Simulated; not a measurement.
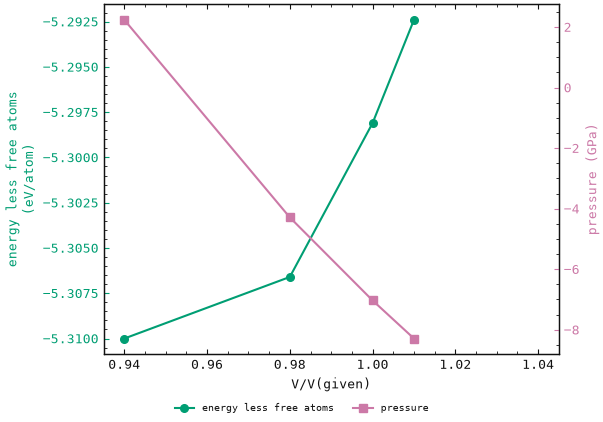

The figure shows the energy less free atoms and pressure against V/V(given) for ZnO, space group P6_3mc (No. 186).

Cell as given: a = 3.249 Å, b = 3.249 Å, c = 5.204 Å, α = 90.00°, β = 90.00°, γ = 120.00°; 4 atoms.

Calculation: periodic Kohn-Sham DFT of a crystal at fixed atoms, scaled to the stated factor times the given cell; pressure positive in compression, energy less spherical unpolarised free atoms. Level: LDA.

```csv
setting,value
method,all-electron LAPW
relativity,scalar
k mesh,8×8×5
occupations,Fermi–Dirac
smearing width,0.01 eV
basis error target,0.5 (meV/atom)
nucleus,Gaussian
```

V(given) is 11.90 Å³/atom.

The point at V/V(given) 1.04 is left out of the plot. What does the calculation give there?

| V/V(given) | energy less free atoms (eV/atom) | pressure (GPa) |
| --- | --- | --- |
| 1.04 | −5.2701 | −11.7 |

Limits of the calculation: shape and atomic fractions are frozen while scaling, which makes layered, chain and framework solids too stiff.

Time and hardware: 5 timed runs behind this (inputs of 4 atoms) needed 66 to 93 s of wall time each (median 69 s), on one thread of Arm Neoverse V1. The hosts were shared, so the times are rough. The program was a development build.
